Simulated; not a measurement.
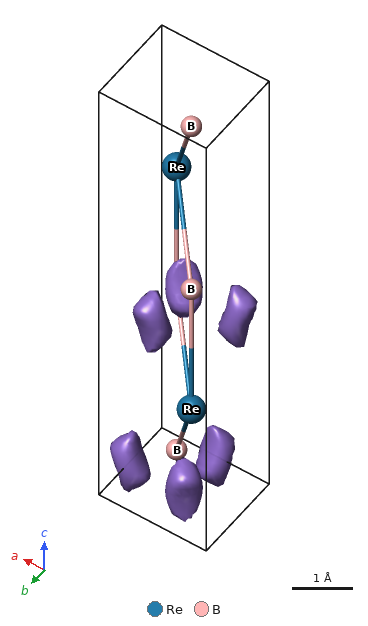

The picture shows: ReB₂. Isosurface of the electron localisation function at 0.75 (purple), seen at an oblique angle. Only the valence region is drawn (cores and ρ < 0.01 e/Å³ removed). Sticks mark near contacts.

Space group P6₃/mmc; computed without spin polarisation.

The calculation used DFT PBE, scalar-relativistic, plane waves, PAW.

The calculation's input:

```
crystal:
  lattice:
    - [2.9, 0.0, 0.0]
    - [-1.45, 2.511473671, 0.0]
    - [0.0, 0.0, 7.478]
  atoms:
    - { symbol: Re, position: [0.3333333333, 0.6666666667, 0.25] }
    - { symbol: Re, position: [0.6666666667, 0.3333333333, 0.75] }
    - { symbol: B, position: [0.3333333333, 0.6666666667, 0.548] }
    - { symbol: B, position: [0.6666666667, 0.3333333333, 0.048] }
    - { symbol: B, position: [0.3333333333, 0.6666666667, 0.952] }
    - { symbol: B, position: [0.6666666667, 0.3333333333, 0.452] }
basis:
  ecutwfc: 420
kpoints:
  mp_grid: { grid: [15, 15, 6] }
hamiltonian:
  xc: pbe
scf:
  occupations: { method: gaussian, width: 0.1 }
output:
  forces: true
  stress: true
  eigenvalues: true
  write_density: true
  write_potential: true
  elf: true
  volumetric_format: npy
relax:
  adjacent_minimum: "off"
  f_tol: 0.005
  max_steps: 80
  cell: { stress_tol: 0.05 }
```

Run with:

```sh
dft run input.yaml --threads 2 --pin off --max-ram 5120MiB --backend cpu --events-out ev --progress --plain --runs-dir out
```

Below, planes, directions and counts refer to the conventional cell (a = 2.91 Å, b = 2.91 Å, c = 7.50 Å, α = 90.00°, β = 90.00°, γ = 120.00°).

The fields are those of the relaxed geometry.

**Identify the bonds, lone pairs and shells in this picture.**

The ELF exceeds this value in six regions between bonded B–B atoms, counted in one cell of 6 atoms. Regions shared between cells count once. Along the contacts the grid gives the following. B–B (1.83 Å): the ELF peaks at about 0.85 between the atoms. Re–B (2.23 Å): the ELF peaks at about 0.65 in the valence shell of B, 0.7 Å from its nucleus, and is about 0.25 at the midpoint.

**Does the calculation make it a metal, or give it a gap?**

It has no gap at the Fermi level at this level of theory.

Timing: a run of the PBE cell relaxation behind this (6 atoms in its input) took 20 s on 2 threads of Arm Neoverse V2, with a peak memory of 0.43 GiB. The host was shared with other jobs. The program was a development build.
